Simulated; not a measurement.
```cif
data_structure
_symmetry_space_group_name_H-M 'P 1'
_symmetry_Int_Tables_number 1
_cell_length_a 3.1595
_cell_length_b 3.1595
_cell_length_c 23.8043
_cell_angle_alpha 90.000
_cell_angle_beta 90.000
_cell_angle_gamma 120.000
_cell_volume 205.79
loop_
_atom_site_label
_atom_site_type_symbol
_atom_site_fract_x
_atom_site_fract_y
_atom_site_fract_z
_atom_site_occupancy
S1 S 0.33333 0.66667 0.18904 1
W1 W 0.66667 0.33333 0.25525 1
S2 S 0.33333 0.66667 0.32146 1
S3 S 0.33333 0.16667 0.47437 1
W2 W 0.00000 0.50000 0.54058 1
S4 S 0.33333 0.16667 0.60679 1
```

PAW files of the earlier set (soft_1).

The calculation used DFT PBE+D3(BJ), scalar-relativistic, plane waves, PAW.

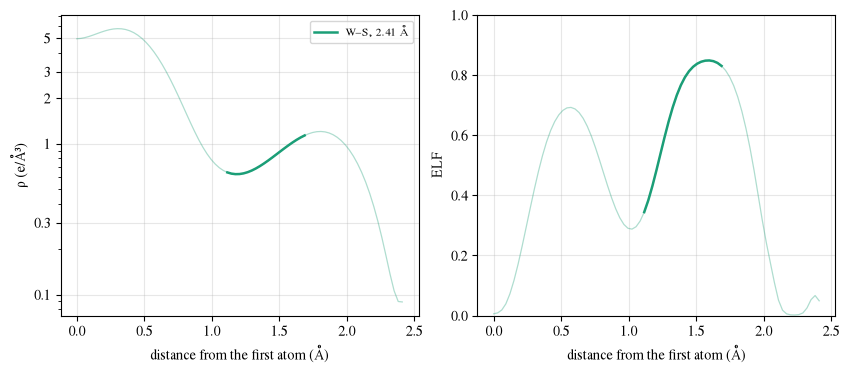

WS2 (slab). Valence charge density (pseudo) and ELF along straight lines between neighbouring atoms. Thin, pale parts lie inside the atomic spheres.

Core electrons are frozen (PAW), and the valence fields are smoothed inside the atomic spheres.

Question: What can be read from the curves?

Answer: W–S (2.41 Å): ρ at the midpoint is about 0.63 e/Å³; the ELF peaks at about 0.85 in the valence shell of S, 0.8 Å from its nucleus, and is about 0.50 at the midpoint.

Timing: the PBE+D3(BJ) single point behind this (6 atoms in its input) took 25 s on one thread of Intel Xeon Platinum 8259CL (Skylake/Cascade Lake), with a peak memory of 0.5 GiB. Command: `dft run input.yaml --threads 1 --pin off --max-ram 3072MiB --backend cpu --events-out ev --progress --plain --runs-dir out`. The host was shared, and the program was a development build.
